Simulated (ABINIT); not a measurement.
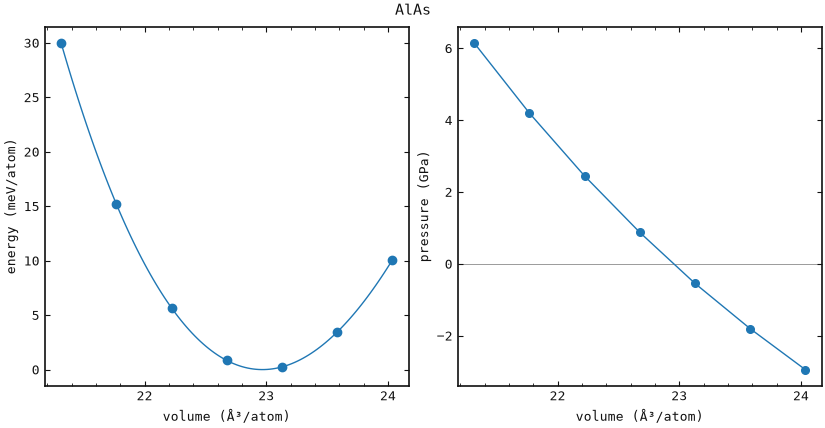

The picture above shows the energy and pressure against volume for AlAs, space group F-43m (No. 216).

Cell as given: a = 4.003 Å, b = 4.003 Å, c = 4.003 Å, α = 60.00°, β = 60.00°, γ = 60.00°; 2 atoms.

How it was computed, with ABINIT 10.8.3: plane-wave DFT, no spin polarisation; energies at scaled volumes of the given cell, shape and fractions fixed, counted from the fit's minimum, third-order Birch-Murnaghan fit. Level: AM05.

- k mesh: 8×8×8
- occupations: Fermi–Dirac
- smearing width: 0.05 eV
- potentials: JTH PAW PBE v2.0
- wave cutoff: 408.2 eV
- program settings: ecut fine grid 816.342 eV

Give the values behind the plot as a table.

```json
{"volume (Å³/atom)": "21.31", "energy (meV/atom)": "30.00", "pressure (GPa)": "6.15"}
{"volume (Å³/atom)": "21.77", "energy (meV/atom)": "15.22", "pressure (GPa)": "4.20"}
{"volume (Å³/atom)": "22.22", "energy (meV/atom)": "5.67", "pressure (GPa)": "2.45"}
{"volume (Å³/atom)": "22.67", "energy (meV/atom)": "0.84", "pressure (GPa)": "0.88"}
{"volume (Å³/atom)": "23.13", "energy (meV/atom)": "0.25", "pressure (GPa)": "-0.54"}
{"volume (Å³/atom)": "23.58", "energy (meV/atom)": "3.44", "pressure (GPa)": "-1.80"}
{"volume (Å³/atom)": "24.04", "energy (meV/atom)": "10.05", "pressure (GPa)": "-2.94"}
```

Note: pressures at fixed basis lie under the slope of the energies.

Timing: the AM05 equation of state behind this (2 atoms in its input) took 45 s on one thread of AMD EPYC 9R45 (Zen 5). Launch command: `abinit run.abi > log 2>&1`. The host was shared with other jobs, which can slow a run.
